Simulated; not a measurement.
# Geometry relaxation of C$_{48}$H$_{2}$O (part 3 of 3)

Continued. System: C$_{48}$H$_{2}$O (slab, 51 atoms in the cell). Method: DFT PBE+D3(BJ), scalar-relativistic, plane waves, PAW, no spin polarisation; cutoff 420 eV, 3×2×1 k-mesh, Gaussian smearing of 0.05 eV. The structure derives from an entry of the Crystallography Open Database. The input holds or restrains some coordinates. It belongs to a series of runs on one base structure; here: 1 H2O a cell, upright, over a hollow C-C-C site.

Output, continued:
```
  k-point 2: bands = ["-21.1582", "-19.9675", "-19.7858", "-19.6427", "-19.0045", "-18.8062", "-18.3024", "-17.6922", "-17.5765", "-17.5660", "-17.4984", "-17.3812", "-16.2979", "-16.1227", "-16.1117", "-15.9223", "-15.4755", "-14.8422", "-14.5931", "-14.2322", "-14.1067", "-13.4522", "-13.0004", "-12.9807", "-12.8044", "-12.5670", "-11.6944", "-11.6024", "-11.5760", "-11.5651", "-11.4003", "-11.2195", "-11.1817", "-10.9171", "-10.7388", "-10.5369", "-10.3730", "-9.7926", "-9.7064", "-9.4161", "-8.8012", "-8.7230", "-8.7128", "-8.6620", "-8.5984", "-8.5421", "-8.1997", "-8.1388", "-8.0300", "-7.7818", "-7.7442", "-7.6420", "-7.5705", "-7.4202", "-7.2273", "-7.1742", "-7.1596", "-7.0509", "-6.7605", "-6.6816", "-6.3577", "-6.3420", "-6.2169", "-6.1366", "-5.9894", "-5.9470", "-5.8780", "-5.6317", "-5.5465", "-5.4099", "-5.3967", "-5.1873", "-5.1665", "-5.1246", "-5.1028", "-4.8107", "-4.4747", "-4.4249", "-4.3001", "-4.1342", "-3.9738", "-3.8727", "-3.6749", "-3.6655", "-3.5669", "-3.5428", "-3.4968", "-3.3448", "-3.1792", "-3.0826", "-2.6514", "-2.2262", "-1.6768", "-1.2889", "-1.2188", "-0.8754", "-0.3863", "-0.3273", "0.0522", "0.2132", "0.2342", "0.4809", "1.2428", "1.3101", "1.4339", "1.9456", "1.9910", "3.1751", "4.5358", "4.8818", "5.0222", "5.0404", "5.9815", "6.1289", "6.4728", "6.9215", "6.9838", "7.0223", "7.1654", "7.1816", "7.2308", "7.4808", "7.5227", "7.5666", "7.5993", "7.6450", "7.6546", "7.7286", "7.9021", "7.9306", "8.1474", "8.1935", "8.2050", "8.2226", "8.2820", "8.3209", "8.4097", "8.4159", "8.5826", "8.6371", "8.7945", "8.8208", "8.9041", "8.9371", "8.9986", "9.0444", "9.1267", "9.1614", "9.2385", "9.2574", "9.2859"]
  k-point 3: bands = ["-20.5932", "-20.5839", "-19.9632", "-19.2414", "-19.2328", "-19.0931", "-19.0827", "-17.7713", "-17.7638", "-17.0790", "-17.0727", "-16.1825", "-16.1796", "-15.6521", "-15.6461", "-15.1717", "-15.1711", "-15.1321", "-15.1258", "-14.6114", "-14.6064", "-14.0599", "-14.0580", "-13.3258", "-13.3212", "-12.5873", "-12.5791", "-11.6465", "-11.6405", "-11.5084", "-11.5036", "-10.9340", "-10.9316", "-10.7941", "-10.7861", "-9.7325", "-9.7260", "-9.4189", "-9.4089", "-8.8615", "-8.8580", "-8.7902", "-8.7868", "-8.7294", "-8.7271", "-8.3447", "-8.3385", "-8.0697", "-8.0356", "-7.9456", "-7.9346", "-7.7304", "-7.5165", "-7.4950", "-7.1086", "-7.1040", "-6.7901", "-6.7854", "-6.7092", "-6.7018", "-6.2957", "-6.2879", "-5.9247", "-5.9155", "-5.8009", "-5.7982", "-5.7658", "-5.7632", "-5.3283", "-5.3261", "-5.1224", "-5.1191", "-5.1125", "-5.1058", "-4.8988", "-4.8957", "-4.8305", "-4.8255", "-4.6659", "-4.6568", "-4.1981", "-4.0960", "-4.0543", "-3.9571", "-3.9450", "-3.7689", "-3.7659", "-3.5969", "-3.5842", "-2.6561", "-2.6525", "-2.1246", "-1.1177", "-1.0096", "-0.6505", "-0.6356", "-0.5955", "-0.5169", "-0.4692", "-0.4230", "0.9050", "0.9168", "1.2971", "1.3048", "1.6444", "1.7200", "2.1613", "2.2618", "5.3867", "5.9185", "5.9494", "5.9575", "6.0081", "6.0198", "6.3093", "6.3673", "6.7562", "6.7623", "6.7683", "6.7822", "6.7850", "6.7879", "7.1380", "7.2334", "7.3668", "7.3934", "7.5599", "7.6885", "7.6956", "7.7241", "7.7519", "7.7833", "7.9643", "7.9732", "8.1433", "8.1790", "8.3444", "8.3730", "8.4025", "8.4208", "8.6743", "8.7413", "8.7637", "8.8102", "8.9424", "8.9792", "9.0220", "9.0395", "9.1975", "9.2409", "9.3457"]
--- Relaxed structure (22 steps of the walk, 20 accepted, 0 SCFs on fresh bases) ---
  F+E_penalty+E_count = -12618.71307479 eV   max|allowed force component| = 2.388e-2 eV/Å
  atoms:
    - { symbol: C, position: [0.25, 0.49999999999999994, 0.309431671] }
    - { symbol: C, position: [0.25, 0.0, 0.309431671] }
    - { symbol: C, position: [0.7500000000000001, 0.49999999999999994, 0.309431671] }
    - { symbol: C, position: [0.7500000000000001, 0.0, 0.309431671] }
    - { symbol: C, position: [0.5, 0.6249999999999999, 0.309431671] }
    - { symbol: C, position: [0.5, 0.12499999999999999, 0.309431671] }
    - { symbol: C, position: [0.0, 0.6249999999999999, 0.309431671] }
    - { symbol: C, position: [0.0, 0.12499999999999999, 0.309431671] }
    - { symbol: C, position: [0.5, 0.7499999999999999, 0.3580723956] }
    - { symbol: C, position: [0.5, 0.24999999999999997, 0.3580723956] }
    - { symbol: C, position: [0.0, 0.7499999999999999, 0.3580723956] }
    - { symbol: C, position: [0.0, 0.24999999999999997, 0.3580723956] }
    - { symbol: C, position: [0.7500000000000001, 0.8749999999999999, 0.3580723956] }
    - { symbol: C, position: [0.7500000000000001, 0.37499999999999994, 0.3580723956] }
    - { symbol: C, position: [0.25, 0.8749999999999999, 0.3580723956] }
    - { symbol: C, position: [0.25, 0.37499999999999994, 0.3580723956] }
    - { symbol: C, position: [0.7500000000000001, 0.0, 0.4067131201] }
    - { symbol: C, position: [0.7500000000000001, 0.49999999999999994, 0.4067131201] }
    - { symbol: C, position: [0.25, 0.0, 0.4067131201] }
    - { symbol: C, position: [0.25, 0.49999999999999994, 0.4067131201] }
    - { symbol: C, position: [0.0, 0.12499999999999999, 0.4067131201] }
    - { symbol: C, position: [0.0, 0.6249999999999999, 0.4067131201] }
    - { symbol: C, position: [0.5, 0.12499999999999999, 0.4067131201] }
    - { symbol: C, position: [0.5, 0.6249999999999999, 0.4067131201] }
    - { symbol: C, position: [3.369115347843205e-5, 0.25040027458491465, 0.45517690017310436] }
    - { symbol: C, position: [-1.2499758223535351e-5, 0.7506467989880553, 0.45512820721289005] }
    - { symbol: C, position: [0.49996774692280105, 0.2506828429458834, 0.45503761583805113] }
    - { symbol: C, position: [0.5000064838485663, 0.7506701190861768, 0.45504870438583744] }
    - { symbol: C, position: [0.24995505045946975, 0.3744389155817798, 0.4551027483989783] }
    - { symbol: C, position: [0.24999496447452774, 0.8746319040834957, 0.45520840423255887] }
    - { symbol: C, position: [0.7500349640700645, 0.3743348262905358, 0.45506148932370444] }
    - { symbol: C, position: [0.7500198202582211, 0.8744841887820684, 0.45507954468826495] }
    - { symbol: C, position: [0.25014071608863814, 0.504558250729917, 0.5051416603500904] }
    - { symbol: C, position: [0.24992796958808583, 0.004267678320515871, 0.5053175788536108] }
    - { symbol: C, position: [0.7498290736245415, 0.5043558649036004, 0.5051101061253965] }
    - { symbol: C, position: [0.750130493793357, 0.004679263528580536, 0.5053863632552279] }
    - { symbol: C, position: [0.5000940554982025, 0.620373768284194, 0.5050714343958119] }
    - { symbol: C, position: [0.49990917209557634, 0.120222548355263, 0.505391751471323] }
    - { symbol: C, position: [-0.00014063501955269465, 0.6201730649116444, 0.505179972107216] }
    - { symbol: C, position: [0.0001305363066662001, 0.12043078208448095, 0.5053754008707403] }
    - { symbol: C, position: [0.4998882721210445, 0.7640719830323628, 0.5462550357516885] }
    - { symbol: C, position: [0.4999337769965866, 0.26560574245186747, 0.5459676596327482] }
    - { symbol: C, position: [1.362449899488364e-5, 0.7644646635723313, 0.5463387638152817] }
    - { symbol: C, position: [0.00010528711372483287, 0.2650398050933008, 0.5467189973486194] }
    - { symbol: C, position: [0.7500939324814605, 0.8597063591431606, 0.5463412444266652] }
    - { symbol: C, position: [0.7503262246562811, 0.3610371089303469, 0.5465962080337713] }
    - { symbol: C, position: [0.2500289868240413, 0.86044543650729, 0.5471431761504659] }
    - { symbol: C, position: [0.24966130866342096, 0.3612575573257025, 0.5466904971522201] }
    - { symbol: O, position: [0.4712925473373575, 1.0718275198804696, 0.644420703637049] }
    - { symbol: H, position: [0.3606341778768539, 0.9792075029916673, 0.6267209040245416] }
    - { symbol: H, position: [0.345631258790352, 1.1673392082077418, 0.6555268136470669] }
```

Trajectory as extended XYZ (Å, eV, eV/Å), 2 of the 22 frames kept, from step=1 to step=22:
```
51
Lattice="5.0302 0.0000 0.0000 0.0000 7.1138 0.0000 0.0000 0.0000 25.8538" Properties=species:S:1:pos:R:3:forces:R:3 step=1 energy=-12618.52901
C     1.2575    3.5569    8.0000   -0.0068   4.5856   1.0055
C     1.2575    0.0000    8.0000   -0.0019   4.5831   1.0244
C     3.7727    3.5569    8.0000   -0.0079   4.5927   1.0367
C     3.7727    0.0000    8.0000   -0.0024   4.5787   1.0166
C     2.5151    4.4461    8.0000    0.0036  -4.5833   1.0084
C     2.5151    0.8892    8.0000    0.0012  -4.5829   1.0284
C     0.0000    4.4461    8.0000    0.0085  -4.5884   1.0286
C     0.0000    0.8892    8.0000    0.0057  -4.5777   1.0118
C     2.5151    5.3353    9.2576    0.0099   1.0184  -1.1124
C     2.5151    1.7784    9.2576   -0.0080   1.0145  -1.1305
C     0.0000    5.3353    9.2576   -0.0094   1.0066  -1.1335
C     0.0000    1.7784    9.2576    0.0098   1.0200  -1.1128
C     3.7727    6.2246    9.2576   -0.0076  -1.0216  -1.1214
C     3.7727    2.6677    9.2576    0.0078  -1.0095  -1.1407
C     1.2575    6.2246    9.2576    0.0082  -1.0149  -1.1266
C     1.2575    2.6677    9.2576   -0.0107  -1.0230  -1.1062
C     3.7727    0.0000   10.5151   -0.0011   0.4813   0.1134
C     3.7727    3.5569   10.5151    0.0005   0.4798   0.1129
C     1.2575    0.0000   10.5151    0.0009   0.4716   0.0853
C     1.2575    3.5569   10.5151   -0.0016   0.4770   0.0854
C     0.0000    0.8892   10.5151    0.0014  -0.4759   0.0984
C     0.0000    4.4461   10.5151   -0.0009  -0.4787   0.1075
C     2.5151    0.8892   10.5151   -0.0014  -0.4744   0.0924
C     2.5151    4.4461   10.5151    0.0023  -0.4788   0.0996
C     0.0000    1.7824   11.7661    0.0000  -0.0061  -0.0093
C     0.0000    5.3393   11.7661   -0.0010   0.0087   0.0010
C     2.5151    1.7824   11.7661    0.0015  -0.0262  -0.0012
C     2.5151    5.3393   11.7661    0.0005   0.0173  -0.0021
C     1.2575    2.6637   11.7661    0.0014  -0.0068   0.0213
C     1.2575    6.2206   11.7661    0.0007   0.0316   0.0073
C     3.7727    2.6637   11.7661   -0.0009  -0.0055  -0.0047
C     3.7727    6.2206   11.7661   -0.0020  -0.0085  -0.0336
C     1.2575    3.5897   13.0628   -0.0283   0.0238   0.0150
C     1.2575    0.0329   13.0628    0.0048  -0.0233  -0.1167
C     3.7727    3.5897   13.0628    0.0265  -0.0219   0.0028
C     3.7727    0.0329   13.0628   -0.0057  -0.0281   0.0199
C     2.5151    4.4133   13.0628    0.0464  -0.0004   0.0337
C     2.5151    0.8564   13.0628   -0.0081   0.0305  -0.1182
C     0.0000    4.4133   13.0628   -0.0381   0.0103   0.0051
C     0.0000    0.8564   13.0628    0.0083  -0.0006   0.0248
C     2.5151    5.4397   14.1279    0.0090  -0.1090  -0.2838
C     2.5151    1.8828   14.1279   -0.0132  -0.0750   0.2116
C     0.0000    5.4397   14.1279    0.0128   0.0111  -0.0476
C     0.0000    1.8828   14.1279    0.0009   0.0182   0.0029
C     3.7727    6.1202   14.1279    0.0846  -0.0841  -0.2212
C     3.7727    2.5633   14.1279    0.0214   0.0297  -0.0563
C     1.2575    6.1202   14.1279   -0.0370   0.0463   0.1918
C     1.2575    2.5633   14.1279   -0.0187   0.0004  -0.0415
O     2.9986    6.7134   16.7309   -0.6853   0.6086   0.3675
H     2.5151    7.0790   15.9479    0.2294  -0.1925   0.8011
H     2.5151    7.0790   17.5140    0.3899  -0.2414  -0.7443
51
Lattice="5.0302 0.0000 0.0000 0.0000 7.1138 0.0000 0.0000 0.0000 25.8538" Properties=species:S:1:pos:R:3:forces:R:3 step=22 energy=-12618.71307
C     1.2575    3.5569    8.0000    0.0052   4.5634   1.0019
C     1.2575    0.0000    8.0000   -0.0171   4.5888   1.0159
C     3.7727    3.5569    8.0000    0.0150   4.5738   1.0304
C     3.7727    0.0000    8.0000   -0.0121   4.5892   1.0146
C     2.5151    4.4461    8.0000   -0.0106  -4.5793   1.0633
C     2.5151    0.8892    8.0000    0.0099  -4.5779   1.0105
C     0.0000    4.4461    8.0000   -0.0067  -4.5681   1.0008
C     0.0000    0.8892    8.0000    0.0163  -4.5863   1.0324
C     2.5151    5.3353    9.2576    0.0084   1.0052  -1.1612
C     2.5151    1.7784    9.2576   -0.0063   1.0154  -1.1082
C     0.0000    5.3353    9.2576   -0.0088   1.0370  -1.0813
C     0.0000    1.7784    9.2576    0.0094   1.0026  -1.1133
C     3.7727    6.2246    9.2576    0.0168  -1.0220  -1.1267
C     3.7727    2.6677    9.2576   -0.0185  -1.0121  -1.1590
C     1.2575    6.2246    9.2576   -0.0228  -1.0148  -1.1116
C     1.2575    2.6677    9.2576    0.0218  -1.0240  -1.1169
C     3.7727    0.0000   10.5151    0.0077   0.4921   0.1129
C     3.7727    3.5569   10.5151    0.0113   0.4726   0.1036
C     1.2575    0.0000   10.5151   -0.0088   0.4763   0.0996
C     1.2575    3.5569   10.5151   -0.0092   0.4652   0.0819
C     0.0000    0.8892   10.5151    0.0090  -0.4772   0.1056
C     0.0000    4.4461   10.5151    0.0034  -0.4611   0.0760
C     2.5151    0.8892   10.5151   -0.0072  -0.4941   0.1246
C     2.5151    4.4461   10.5151   -0.0059  -0.4707   0.1046
C     0.0002    1.7813   11.7681    0.0002   0.0012   0.0020
C    -0.0001    5.3399   11.7668    0.0001   0.0014  -0.0004
C     2.5149    1.7833   11.7645    0.0001  -0.0030   0.0021
C     2.5151    5.3401   11.7648   -0.0004   0.0026   0.0020
C     1.2573    2.6637   11.7662    0.0010   0.0019  -0.0045
C     1.2575    6.2219   11.7689    0.0000   0.0037  -0.0012
C     3.7728    2.6629   11.7651   -0.0008   0.0024  -0.0028
C     3.7727    6.2209   11.7656   -0.0002   0.0058   0.0022
C     1.2583    3.5893   13.0599    0.0011  -0.0017   0.0003
C     1.2572    0.0304   13.0644   -0.0016  -0.0040  -0.0058
C     3.7718    3.5879   13.0590   -0.0019  -0.0010  -0.0004
C     3.7733    0.0333   13.0662    0.0018  -0.0019  -0.0018
C     2.5156    4.4132   13.0580    0.0007  -0.0012   0.0001
C     2.5146    0.8552   13.0663   -0.0002   0.0037  -0.0015
C    -0.0007    4.4118   13.0608   -0.0010   0.0006   0.0009
C     0.0007    0.8567   13.0659   -0.0004   0.0011  -0.0029
C     2.5145    5.4354   14.1228    0.0000  -0.0009  -0.0087
C     2.5148    1.8895   14.1154    0.0026  -0.0014  -0.0031
C     0.0001    5.4382   14.1250   -0.0033  -0.0035  -0.0081
C     0.0005    1.8854   14.1348    0.0013   0.0016   0.0030
C     3.7731    6.1158   14.1250    0.0020  -0.0006   0.0034
C     3.7743    2.5683   14.1316    0.0011  -0.0029   0.0022
C     1.2577    6.1210   14.1458    0.0045   0.0062   0.0221
C     1.2558    2.5699   14.1341   -0.0047  -0.0018   0.0022
O     2.3707    7.6247   16.6608    0.0040   0.0042   0.0021
H     1.8141    6.9659   16.2031   -0.0060   0.0177   0.0110
H     1.7386    8.3042   16.9479   -0.0001  -0.0239  -0.0147
```

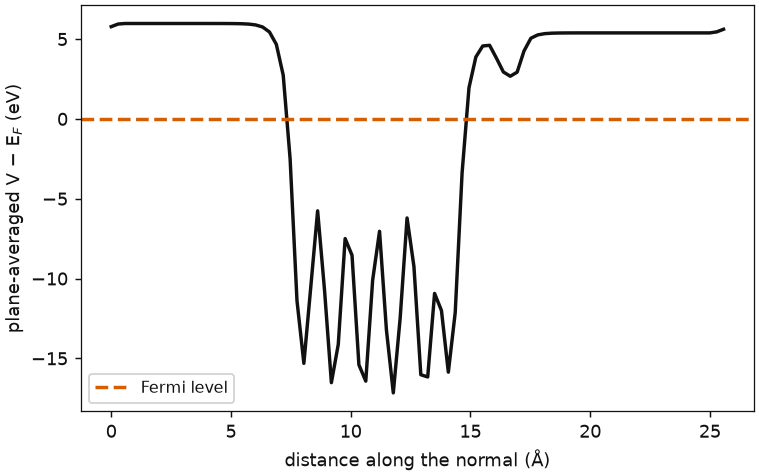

*Plane average of the electrostatic potential energy of an electron across the cell, from the Fermi level.*

The vacuum level lies 5.39 eV above the Fermi level on the upper side and 5.98 eV on the lower.

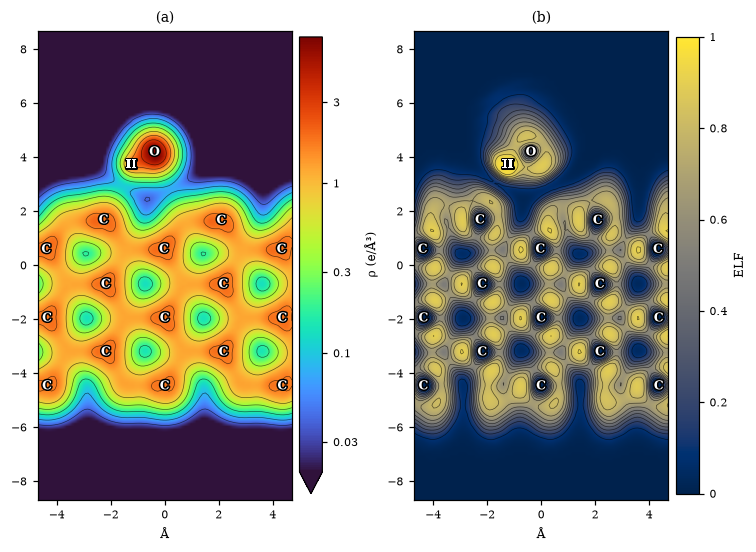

*(a) valence electron density; (b) electron localisation function on the (11̄0) plane of the calculation cell, a cut from vacuum to vacuum.*

Atoms in the plane: C, O and H. O–H (0.98 Å): ρ is about 3.7 e/Å³ halfway; the ELF climbs to about 1 towards the hydrogen, as it does in any bond to H; a covalent bond by its length. The density dies away to nearly zero in the vacuum. In a PAW calculation such maps are meaningful between the atoms, not at the nuclei.

Key numbers:

```csv
quantity,value
outcome,converged under the restraints of the input
electrons treated,200
free energy,−12618.7131 eV
"work function, top face",5.39 eV
"work function, bottom face",5.98 eV
Fermi energy,0.198 eV
gap on the k-point mesh,none (metallic)
final volume,925.15 Å³
work function (upper face),5.39 eV
"largest force (length of the vector) at the end, held atoms and coordinates included",4.701 eV/Å
wall time,10 min (CPU time 31 min)
peak memory,2.2 GiB
```

Remarks:

The program warns: the exchange-correlation potential is rough where the density is thin.

Hardware: 4 threads of Arm Neoverse V2. The host was shared, and the program was a development build.
